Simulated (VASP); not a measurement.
Optical-spectrum calculation, with input and output: LiCl (part 3 of 3)

The same run, continued: LiCl (Fm-3m, 2 atoms in the cell); Kohn-Sham DFT of a periodic cell, PBE, VASP PAW PBE potentials, recommended, no spin polarisation (VASP 6.6.1); cutoff 520 eV, 10×10×10 k-mesh, Gaussian smearing of 0.03 eV. The structure derives from an entry of the Crystallography Open Database.

Geometry of the input (Å; fractional positions):
```
0.0000  2.5305  2.5305
2.5305  0.0000  2.5305
2.5305  2.5305  0.0000
Li 0.0000  0.0000  0.0000
Cl 0.5000  0.5000  0.5000
```

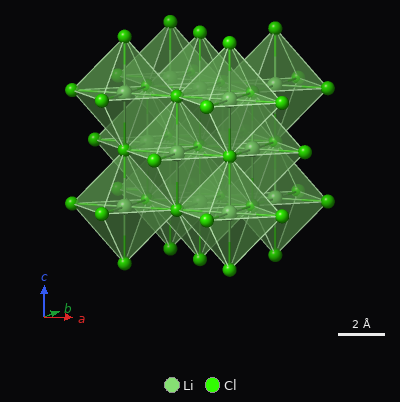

**Figure 1.** The input geometry (polyhedral view of the cell 4 times as large as that of the calculation, set on its symmetry axes, seen slightly off an axis; polyhedra are completed across the faces of the cell).

Parts of OUTCAR, continued
```
  frequency dependent IMAGINARY DIELECTRIC FUNCTION (independent particle, no local field effects) current-current
     E(ev)      X         Y         Z        XY        YZ        ZX
  --------------------------------------------------------------------------------------------------------------
     0.00000     0.00000     0.00000     0.00000    -0.00000    -0.00000    -0.00000
     1.08297     0.00000     0.00000     0.00000     0.00000     0.00000     0.00000
     2.16594     0.00000     0.00000     0.00000     0.00000     0.00000     0.00000
     3.24892     0.00000     0.00000     0.00000     0.00000     0.00000     0.00000
     4.33189     0.00000     0.00000     0.00000     0.00000     0.00000     0.00000
     5.41486     0.00000     0.00000     0.00000     0.00000     0.00000     0.00000
     6.49783     0.00330     0.00330     0.00330    -0.00000     0.00000    -0.00000
     7.58081     5.99771     5.99771     5.99771    -0.00000     0.00000    -0.00000
     8.66378     5.51774     5.51774     5.51774     0.00000     0.00000     0.00000
     9.74675     1.82105     1.82105     1.82105    -0.00000    -0.00000    -0.00000
    10.82972     3.11477     3.11477     3.11477    -0.00000     0.00000    -0.00000
    11.91269     3.56424     3.56424     3.56424     0.00000    -0.00000    -0.00000
    12.99567     2.20306     2.20306     2.20306    -0.00000     0.00000    -0.00000
    14.07864     2.04533     2.04533     2.04533     0.00000     0.00000    -0.00000
    15.16161     0.58240     0.58240     0.58240     0.00000     0.00000     0.00000
    16.24458     0.06853     0.06853     0.06853     0.00000     0.00000     0.00000
    17.32756     0.50053     0.50053     0.50053     0.00000    -0.00000     0.00000
    18.41053     0.19644     0.19644     0.19644    -0.00000     0.00000    -0.00000
    19.49350     1.38760     1.38760     1.38760     0.00000    -0.00000     0.00000
    20.57647     0.81303     0.81303     0.81303     0.00000     0.00000    -0.00000
    21.65944     0.45874     0.45874     0.45874    -0.00000     0.00000     0.00000
    22.74242     0.12295     0.12295     0.12295    -0.00000     0.00000     0.00000
    23.82539     0.24565     0.24565     0.24565     0.00000     0.00000    -0.00000
    24.90836     0.19710     0.19710     0.19710    -0.00000     0.00000     0.00000
    25.99133     0.25087     0.25087     0.25087     0.00000     0.00000    -0.00000
    27.07431     0.06238     0.06238     0.06238    -0.00000     0.00000     0.00000
    28.15728     0.01144     0.01144     0.01144     0.00000    -0.00000     0.00000
    29.24025     0.08012     0.08012     0.08012    -0.00000    -0.00000     0.00000
    30.32322     0.04032     0.04032     0.04032     0.00000    -0.00000     0.00000
    31.40619     0.04426     0.04426     0.04426     0.00000     0.00000     0.00000
    32.48917     0.04452     0.04452     0.04452     0.00000     0.00000    -0.00000
    33.57214     0.01310     0.01310     0.01310     0.00000     0.00000    -0.00000
    34.65511     0.01516     0.01516     0.01516    -0.00000    -0.00000    -0.00000
    35.73808     0.01653     0.01653     0.01653     0.00000    -0.00000     0.00000
    36.82106     0.01909     0.01909     0.01909    -0.00000     0.00000     0.00000
    37.90403     0.02811     0.02811     0.02811     0.00000    -0.00000     0.00000
    38.98700     0.01243     0.01243     0.01243     0.00000     0.00000     0.00000
    40.06997     0.01489     0.01489     0.01489    -0.00000    -0.00000     0.00000
    41.15294     0.00381     0.00381     0.00381    -0.00000     0.00000    -0.00000
    42.23592     0.01113     0.01113     0.01113     0.00000    -0.00000    -0.00000
    43.31889     0.00505     0.00505     0.00505     0.00000     0.00000    -0.00000
    44.40186     0.00405     0.00405     0.00405     0.00000     0.00000    -0.00000
    45.48483     0.00336     0.00336     0.00336     0.00000     0.00000     0.00000
    46.56781     0.00243     0.00243     0.00243    -0.00000    -0.00000     0.00000
    47.65078     0.00891     0.00891     0.00891    -0.00000    -0.00000     0.00000
    48.73375     0.00535     0.00535     0.00535     0.00000     0.00000     0.00000
    49.81672     0.00598     0.00598     0.00598     0.00000     0.00000     0.00000
    50.89969     0.02906     0.02906     0.02906     0.00000     0.00000     0.00000
    51.98267     0.11934     0.11934     0.11934     0.00000     0.00000     0.00000
    53.06564     0.07056     0.07056     0.07056     0.00000     0.00000     0.00000
    54.14861     0.07573     0.07573     0.07573    -0.00000    -0.00000     0.00000
    55.23158     0.02809     0.02809     0.02809     0.00000    -0.00000    -0.00000
    56.31456     0.06473     0.06473     0.06473    -0.00000    -0.00000     0.00000
    57.39753     0.02947     0.02947     0.02947    -0.00000     0.00000    -0.00000
    58.48050     0.04370     0.04370     0.04370     0.00000     0.00000    -0.00000
    59.56347     0.03940     0.03940     0.03940    -0.00000    -0.00000    -0.00000
    60.64644     0.01554     0.01554     0.01554    -0.00000     0.00000    -0.00000
    61.72942     0.03259     0.03259     0.03259    -0.00000    -0.00000     0.00000
    62.81239     0.04167     0.04167     0.04167    -0.00000    -0.00000    -0.00000
    63.89536     0.00661     0.00661     0.00661     0.00000    -0.00000    -0.00000
    64.97833     0.05062     0.05062     0.05062     0.00000    -0.00000     0.00000
    66.06131     0.00036     0.00036     0.00036     0.00000     0.00000    -0.00000
    67.14428     0.03427     0.03427     0.03427     0.00000    -0.00000     0.00000
    68.22725     0.00267     0.00267     0.00267     0.00000     0.00000    -0.00000
    69.31022     0.01224     0.01224     0.01224     0.00000    -0.00000     0.00000
    70.39319     0.02838     0.02838     0.02838     0.00000     0.00000     0.00000
    71.47617     0.08616     0.08616     0.08616    -0.00000    -0.00000     0.00000
    72.55914     0.03134     0.03134     0.03134    -0.00000    -0.00000     0.00000
    73.64211     0.07490     0.07490     0.07490    -0.00000    -0.00000    -0.00000
    74.72508     0.00777     0.00777     0.00777    -0.00000    -0.00000     0.00000
    75.80806     0.00003     0.00003     0.00003     0.00000    -0.00000    -0.00000
    76.89103     0.02691     0.02691     0.02691    -0.00000     0.00000    -0.00000
    77.97400     0.00000     0.00000     0.00000    -0.00000    -0.00000     0.00000
    79.05697     0.00206     0.00206     0.00206     0.00000    -0.00000    -0.00000
    80.13994     0.00947     0.00947     0.00947     0.00000    -0.00000    -0.00000
    81.22292     0.03168     0.03168     0.03168     0.00000    -0.00000    -0.00000
    82.30589     0.02499     0.02499     0.02499    -0.00000    -0.00000     0.00000
    83.38886     0.00280     0.00280     0.00280    -0.00000     0.00000     0.00000
    84.47183     0.02794     0.02794     0.02794    -0.00000    -0.00000    -0.00000
    85.55481     0.00659     0.00659     0.00659     0.00000    -0.00000     0.00000
    86.63778     0.02065     0.02065     0.02065     0.00000     0.00000    -0.00000
    87.72075     0.01193     0.01193     0.01193    -0.00000    -0.00000     0.00000
    88.80372     0.00000     0.00000     0.00000     0.00000     0.00000    -0.00000
    89.88669     0.00000     0.00000     0.00000     0.00000     0.00000     0.00000
    90.96967     0.00000     0.00000     0.00000     0.00000     0.00000     0.00000
    92.05264     0.00000     0.00000     0.00000     0.00000     0.00000     0.00000
    93.13561     0.00000     0.00000     0.00000     0.00000     0.00000     0.00000
    94.21858     0.00000     0.00000     0.00000     0.00000     0.00000     0.00000
    95.30156     0.00000     0.00000     0.00000     0.00000     0.00000     0.00000
    96.38453     0.00000     0.00000     0.00000     0.00000     0.00000     0.00000
    97.46750     0.00000     0.00000     0.00000     0.00000     0.00000     0.00000
    98.55047     0.00000     0.00000     0.00000     0.00000     0.00000     0.00000
    99.63344     0.00000     0.00000     0.00000     0.00000     0.00000     0.00000
   100.71642     0.00000     0.00000     0.00000     0.00000     0.00000     0.00000
   101.79939     0.00000     0.00000     0.00000     0.00000     0.00000     0.00000
   102.88236     0.00000     0.00000     0.00000     0.00000     0.00000     0.00000
   103.96533     0.00000     0.00000     0.00000     0.00000     0.00000     0.00000
   105.04831     0.00000     0.00000     0.00000     0.00000     0.00000     0.00000
   106.13128     0.00000     0.00000     0.00000     0.00000     0.00000     0.00000
   107.21425     0.00000     0.00000     0.00000     0.00000     0.00000     0.00000

  frequency dependent      REAL DIELECTRIC FUNCTION (independent particle, no local field effects) current-current
     E(ev)        X           Y           Z          XY          YZ          ZX
  --------------------------------------------------------------------------------------------------------------
     0.00000     3.31054     3.31054     3.31054     0.00000     0.00000     0.00000
     1.08297     3.33849     3.33849     3.33849     0.00000     0.00000     0.00000
     2.16594     3.42762     3.42762     3.42762     0.00000     0.00000     0.00000
     3.24892     3.59585     3.59585     3.59585     0.00000     0.00000     0.00000
     4.33189     3.88666     3.88666     3.88666     0.00000     0.00000     0.00000
     5.41486     4.41659     4.41659     4.41659     0.00000     0.00000     0.00000
     6.49783     5.76405     5.76405     5.76405     0.00000     0.00000     0.00000
     7.58081     7.46870     7.46870     7.46870    -0.00000    -0.00000     0.00000
     8.66378     3.28053     3.28053     3.28053    -0.00000     0.00000     0.00000
     9.74675     4.53116     4.53116     4.53116    -0.00000    -0.00000     0.00000
    10.82972    -0.92551    -0.92551    -0.92551    -0.00000    -0.00000    -0.00000
    11.91269    -0.54570    -0.54570    -0.54570    -0.00000    -0.00000    -0.00000
    12.99567    -1.95586    -1.95586    -1.95586    -0.00000    -0.00000     0.00000
    14.07864    -1.85581    -1.85581    -1.85581    -0.00000    -0.00000    -0.00000
    15.16161    -0.87151    -0.87151    -0.87151    -0.00000    -0.00000     0.00000
    16.24458    -0.23650    -0.23650    -0.23650    -0.00000    -0.00000     0.00000
    17.32756    -0.04258    -0.04258    -0.04258    -0.00000     0.00000    -0.00000
    18.41053     0.13790     0.13790     0.13790     0.00000    -0.00000    -0.00000
    19.49350    -0.13223    -0.13223    -0.13223    -0.00000    -0.00000     0.00000
    20.57647     0.07950     0.07950     0.07950     0.00000     0.00000     0.00000
    21.65944    -0.22684    -0.22684    -0.22684     0.00000     0.00000     0.00000
    22.74242     0.19111     0.19111     0.19111    -0.00000    -0.00000    -0.00000
    23.82539     0.35442     0.35442     0.35442    -0.00000    -0.00000     0.00000
    24.90836     0.47984     0.47984     0.47984    -0.00000     0.00000    -0.00000
    25.99133     0.40478     0.40478     0.40478    -0.00000    -0.00000    -0.00000
    27.07431     0.50354     0.50354     0.50354     0.00000    -0.00000     0.00000
    28.15728     0.52010     0.52010     0.52010    -0.00000     0.00000    -0.00000
    29.24025     0.58167     0.58167     0.58167    -0.00000    -0.00000    -0.00000
    30.32322     0.59372     0.59372     0.59372    -0.00000    -0.00000    -0.00000
    31.40619     0.62781     0.62781     0.62781    -0.00000    -0.00000     0.00000
    32.48917     0.64774     0.64774     0.64774    -0.00000    -0.00000    -0.00000
    33.57214     0.70146     0.70146     0.70146    -0.00000     0.00000     0.00000
    34.65511     0.72132     0.72132     0.72132    -0.00000    -0.00000     0.00000
    35.73808     0.73601     0.73601     0.73601     0.00000    -0.00000     0.00000
    36.82106     0.76801     0.76801     0.76801    -0.00000    -0.00000    -0.00000
    37.90403     0.77006     0.77006     0.77006    -0.00000    -0.00000     0.00000
    38.98700     0.78550     0.78550     0.78550    -0.00000    -0.00000    -0.00000
    40.06997     0.80443     0.80443     0.80443    -0.00000    -0.00000    -0.00000
    41.15294     0.81737     0.81737     0.81737    -0.00000    -0.00000     0.00000
    42.23592     0.82594     0.82594     0.82594    -0.00000    -0.00000    -0.00000
    43.31889     0.83873     0.83873     0.83873    -0.00000    -0.00000    -0.00000
    44.40186     0.84822     0.84822     0.84822    -0.00000    -0.00000    -0.00000
    45.48483     0.86107     0.86107     0.86107    -0.00000    -0.00000    -0.00000
    46.56781     0.87244     0.87244     0.87244    -0.00000    -0.00000    -0.00000
    47.65078     0.88573     0.88573     0.88573    -0.00000    -0.00000    -0.00000
    48.73375     0.89847     0.89847     0.89847     0.00000    -0.00000    -0.00000
    49.81672     0.91113     0.91113     0.91113    -0.00000    -0.00000    -0.00000
    50.89969     0.93593     0.93593     0.93593     0.00000     0.00000     0.00000
    51.98267     0.92852     0.92852     0.92852    -0.00000    -0.00000    -0.00000
    53.06564     0.96175     0.96175     0.96175     0.00000     0.00000    -0.00000
    54.14861     0.92267     0.92267     0.92267    -0.00000    -0.00000     0.00000
    55.23158     0.90191     0.90191     0.90191    -0.00000     0.00000    -0.00000
    56.31456     0.90029     0.90029     0.90029    -0.00000    -0.00000     0.00000
    57.39753     0.91053     0.91053     0.91053     0.00000    -0.00000     0.00000
    58.48050     0.92783     0.92783     0.92783    -0.00000    -0.00000    -0.00000
    59.56347     0.91867     0.91867     0.91867    -0.00000    -0.00000    -0.00000
    60.64644     0.93290     0.93290     0.93290    -0.00000    -0.00000     0.00000
    61.72942     0.93664     0.93664     0.93664     0.00000    -0.00000    -0.00000
    62.81239     0.88943     0.88943     0.88943    -0.00000    -0.00000     0.00000
    63.89536     0.91072     0.91072     0.91072    -0.00000    -0.00000    -0.00000
    64.97833     0.92085     0.92085     0.92085     0.00000     0.00000    -0.00000
    66.06131     0.92963     0.92963     0.92963    -0.00000    -0.00000     0.00000
    67.14428     0.94813     0.94813     0.94813    -0.00000     0.00000     0.00000
    68.22725     0.94048     0.94048     0.94048    -0.00000    -0.00000     0.00000
    69.31022     0.94800     0.94800     0.94800    -0.00000    -0.00000     0.00000
    70.39319     0.94072     0.94072     0.94072    -0.00000    -0.00000    -0.00000
    71.47617     0.91050     0.91050     0.91050     0.00000     0.00000    -0.00000
    72.55914     0.91737     0.91737     0.91737    -0.00000    -0.00000     0.00000
    73.64211     0.92812     0.92812     0.92812     0.00000     0.00000    -0.00000
    74.72508     0.92087     0.92087     0.92087     0.00000     0.00000    -0.00000
    75.80806     0.93390     0.93390     0.93390    -0.00000     0.00000    -0.00000
    76.89103     0.93755     0.93755     0.93755     0.00000     0.00000    -0.00000
    77.97400     0.94133     0.94133     0.94133    -0.00000    -0.00000    -0.00000
    79.05697     0.93587     0.93587     0.93587    -0.00000    -0.00000    -0.00000
    80.13994     0.95320     0.95320     0.95320    -0.00000    -0.00000    -0.00000
    81.22292     0.93369     0.93369     0.93369    -0.00000    -0.00000    -0.00000
    82.30589     0.93398     0.93398     0.93398    -0.00000    -0.00000    -0.00000
    83.38886     0.93915     0.93915     0.93915     0.00000    -0.00000    -0.00000
    84.47183     0.93259     0.93259     0.93259     0.00000     0.00000    -0.00000
    85.55481     0.93671     0.93671     0.93671    -0.00000    -0.00000     0.00000
    86.63778     0.93791     0.93791     0.93791    -0.00000    -0.00000     0.00000
    87.72075     0.94065     0.94065     0.94065    -0.00000    -0.00000    -0.00000
    88.80372     0.93802     0.93802     0.93802     0.00000     0.00000    -0.00000
    89.88669     0.94494     0.94494     0.94494    -0.00000     0.00000    -0.00000
    90.96967     0.94799     0.94799     0.94799    -0.00000    -0.00000    -0.00000
    92.05264     0.95042     0.95042     0.95042    -0.00000    -0.00000    -0.00000
    93.13561     0.95241     0.95241     0.95241    -0.00000    -0.00000    -0.00000
    94.21858     0.95414     0.95414     0.95414    -0.00000    -0.00000    -0.00000
    95.30156     0.95570     0.95570     0.95570    -0.00000    -0.00000    -0.00000
    96.38453     0.95712     0.95712     0.95712    -0.00000    -0.00000    -0.00000
    97.46750     0.95843     0.95843     0.95843    -0.00000    -0.00000    -0.00000
    98.55047     0.95965     0.95965     0.95965    -0.00000    -0.00000    -0.00000
    99.63344     0.96079     0.96079     0.96079    -0.00000    -0.00000    -0.00000
   100.71642     0.96187     0.96187     0.96187    -0.00000    -0.00000    -0.00000
   101.79939     0.96289     0.96289     0.96289    -0.00000    -0.00000    -0.00000
   102.88236     0.96385     0.96385     0.96385    -0.00000    -0.00000    -0.00000
   103.96533     0.96477     0.96477     0.96477    -0.00000    -0.00000    -0.00000
   105.04831     0.96564     0.96564     0.96564    -0.00000    -0.00000    -0.00000
   106.13128     0.96648     0.96648     0.96648    -0.00000    -0.00000    -0.00000
   107.21425     0.96728     0.96728     0.96728    -0.00000    -0.00000    -0.00000
```

CONTCAR
```
LiCl
   1.00000000000000
     0.0000000000000000    2.5305222623999999    2.5305222623999999
     2.5305222623999999    0.0000000000000000    2.5305222623999999
     2.5305222623999999    2.5305222623999999    0.0000000000000000
  Li              Cl
     1     1
Direct
     0.0000000000000000    0.0000000000000000    0.0000000000000000
     0.5000000000000000    0.5000000000000000    0.5000000000000000

  0.00000000E+00  0.00000000E+00  0.00000000E+00
  0.00000000E+00  0.00000000E+00  0.00000000E+00
```

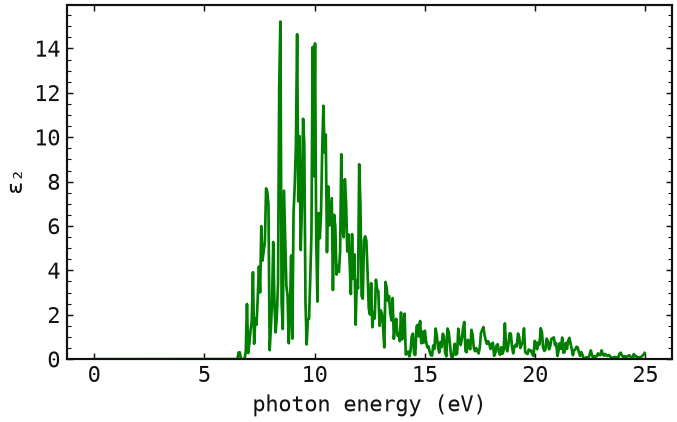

**Figure 2.** Imaginary part of the dielectric function (first component that the program prints). The highest peak, 15.2, lies at 8.45 eV.

Run time: the VASP run behind this (2 atoms in its input) took 20 s on one MPI rank of Intel Xeon 6975P-C (Granite Rapids). The command was `mpirun -np 1 vasp_std > vasp.out`. The host was shared with other jobs, which can slow a run.
